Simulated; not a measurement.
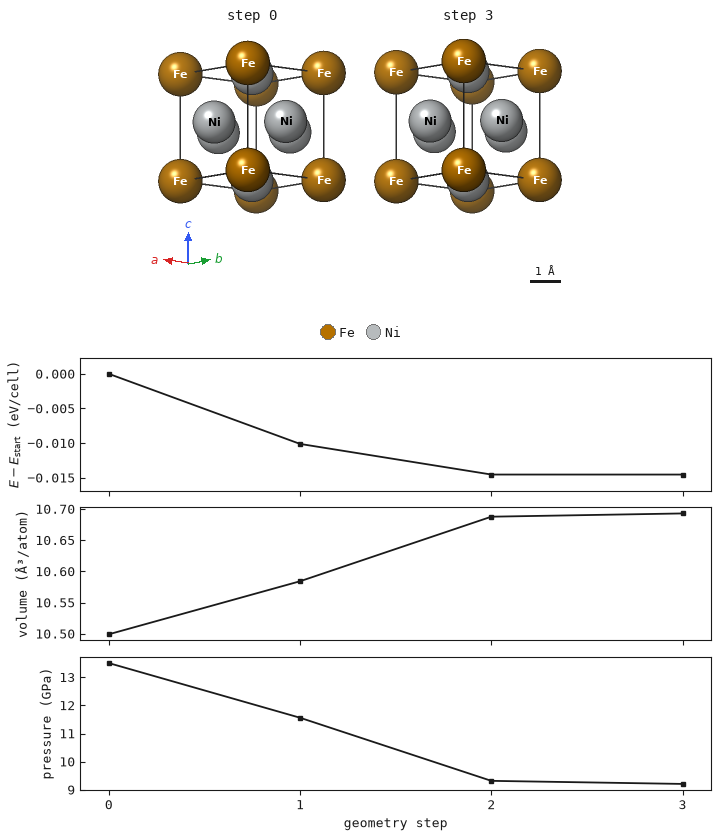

First and last geometry of a relaxation of crystalline FeNi₃ (set up in P4/mmm), with the history of the run. A spheres-only model of the cell of the calculation, seen from a free direction.

Case: biaxial strain in the a-b plane of -4.0 %; c and atoms relaxed.

The calculation used DFT PBE, scalar-relativistic, plane waves, PAW.

Input
```yaml
crystal:
  lattice:
    - [3.4019565457, 0.0, 0.0]
    - [0.0, 3.4019565457, 0.0]
    - [0.0, 0.0, 3.6287536487]
  atoms:
    - { symbol: Fe, position: [0.0, 0.0, 0.0], spin: 3.2 }
    - { symbol: Ni, position: [0.0, 0.5, 0.5], spin: 0.75 }
    - { symbol: Ni, position: [0.5, 0.5, 0.0], spin: 0.75 }
    - { symbol: Ni, position: [0.5, 0.0, 0.5], spin: 0.75 }
basis:
  ecutwfc: 420
kpoints:
  mp_grid: { grid: [14, 14, 14] }
hamiltonian:
  xc: pbe
scf:
  occupations: { method: gaussian, width: 0.1 }
output:
  forces: true
  stress: true
  eigenvalues: true
  populations: true
magnetization:
  spin_polarized: true
relax:
  adjacent_minimum: "off"
  f_tol: 0.008
  max_steps: 40
  cell: { stress_tol: 0.015, fix: [a, b, gamma] }
```

Launched with:
```bash
dft run input.yaml --threads 1 --pin off --max-ram 2560MiB --backend cpu --events-out ev --progress --plain --runs-dir out
```

**Did the run converge, and what did it change?**

The run was cut off at its time limit before it had confirmed the relaxation, so the last structure need not be the relaxed one. The atoms keep their places relative to the cell (all moves are under 0.005 Å). Cell: a = b unchanged at 3.402 Å, c 3.629 → 3.696 Å (+1.8 %). Volume +1.8 %. Near-neighbour distances that change, for instance: Ni2–Ni3 2.487 → 2.512 Å, Fe1–Ni2 2.487 → 2.512 Å. The space group stays P4/mmm (No. 123). After 3 geometry steps the energy has fallen by 14.5 meV per cell of the calculation. All forces vanish by symmetry, so only the cell relaxes. The pressure goes from 13.50 to 9.21 GPa. Cost: 6.6 min on 1 thread of Arm Neoverse V1, on a shared host, peak memory 0.99 GiB.

```json
{"step": "0", "E − E(0), meV/atom": "0.00", "pressure, GPa": "13.50", "volume, Å³/atom": "10.499"}
{"step": "1", "E − E(0), meV/atom": "-2.53", "pressure, GPa": "11.56", "volume, Å³/atom": "10.584"}
{"step": "2", "E − E(0), meV/atom": "-3.63", "pressure, GPa": "9.32", "volume, Å³/atom": "10.688"}
{"step": "3", "E − E(0), meV/atom": "-3.63", "pressure, GPa": "9.21", "volume, Å³/atom": "10.693"}
```
